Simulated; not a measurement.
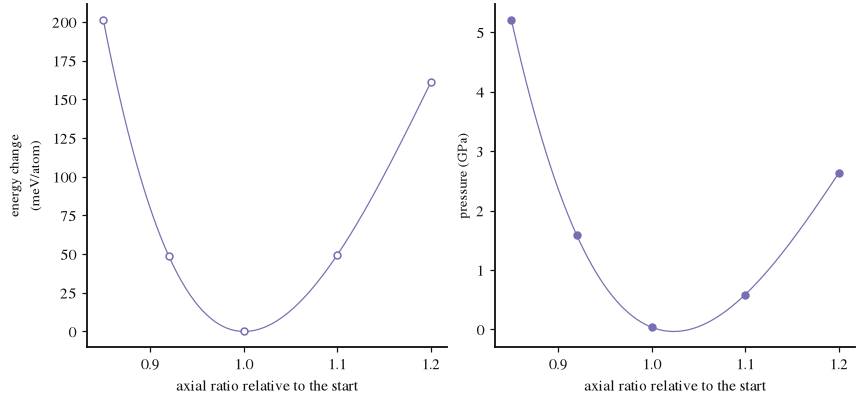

The picture above shows the energy change and pressure against relative axial ratio for Al₃Ni₂, space group P-3m1 (No. 164).

Structure:
```xyz
5
Lattice="4.0427 0.0000 0.0000 -2.0214 3.5011 0.0000 0.0000 0.0000 4.9054" Properties=species:S:1:pos:R:3 pbc="T T T"
Al    0.0000    0.0000    0.0000
Al    0.0000    2.3341    3.1768
Al    2.0214    1.1670    1.7286
Ni    0.0000    2.3341    0.7191
Ni    2.0214    1.1670    4.1863
```

Method: deformation of a crystal at fixed volume, lengths along the axis scaled against those across it, fractional coordinates fixed, by plane-wave density functional theory with PAW datasets, free energies less that of the undisturbed cell, pressure positive in compression; scalar-relativistic. Level: PBE, no spin polarisation.

- wave cutoff: 420 eV
- k mesh: 15×15×12
- occupations: Gaussian
- smearing width: 0.15 eV
- k shift: (0, 0, 0) (mesh steps)
- start: relaxed
- path: axial
- axis direction: (0, 0, 1) (Cartesian unit vector)

> At which relative axial ratio is the energy change least?

The lowest computed point is at relative axial ratio 1.00 (0 meV/atom), and no other minimum shows among the points.

> Read off the course of the pressure.

It goes from 5.212 GPa at relative axial ratio 0.85 to 2.633 GPa at 1.20, not monotonically, with a low of 0.036 GPa at 1.00.

Caveats: no spin polarisation, a magnetic state may lie lower; the atomic fractions, and in a volume scan the shape, are frozen while scaling, which makes layered, chain and framework solids too stiff.

Timing: 5 of the runs behind this (PBE single point; inputs of 5 atoms) took 28 to 34 s of wall time each (median 31 s), on one thread (processor not recorded). The program was a development build.
